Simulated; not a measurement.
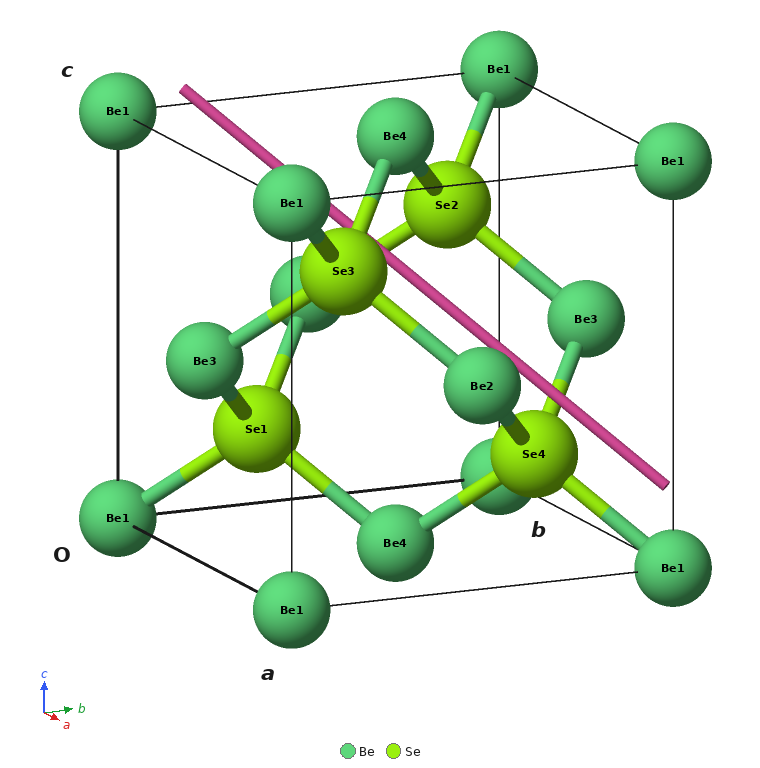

Crystal: BeSe, coordinates from a relaxation with the program, DFT LDA, scalar-relativistic, plane waves, PAW. The coloured rod is the axis of a symmetry operation of the crystal. All values are computed from the atomic coordinates in the standard setting (tolerance 0.002 Å).

a = 5.081 Å, b = 5.081 Å, c = 5.081 Å, α = 90.00°, β = 90.00°, γ = 90.00°.

```csv
atom,x,y,z
Be1,0.0000,0.0000,0.0000
Se1,0.2500,0.2500,0.2500
Be2,0.0000,0.5000,0.5000
Se2,0.2500,0.7500,0.7500
Be3,0.5000,0.0000,0.5000
Se3,0.7500,0.2500,0.7500
Be4,0.5000,0.5000,0.0000
Se4,0.7500,0.7500,0.2500
```

Take the operation x, y, z → −z+1, x−1/2, −y+3/2.

What kind of operation is it, and where does it lie?

Answer. It is a 3₁ screw rotation with translation (−1/3, −1/3, 1/3), about the line along [−1 −1 1] through (2/3, 1/2, 2/3).

Onto which atom does it carry each atom (up to whole multiples of a, b and c)?

Answer. Be1 → Be2, Se1 → Se4, Be2 → Be4, Se2 → Se2, Be3 → Be3, Se3 → Se1, Be4 → Be1, Se4 → Se3.

What is the crystal's space group?

Answer. F-43m, No. 216.

Time and hardware: a run of the LDA cell relaxation behind this (2 atoms in its input) took 8 s (wall time) on one thread of Intel Xeon Platinum 8375C (Ice Lake), with a peak memory of 0.35 GiB. The host was shared, and the program was a development build.
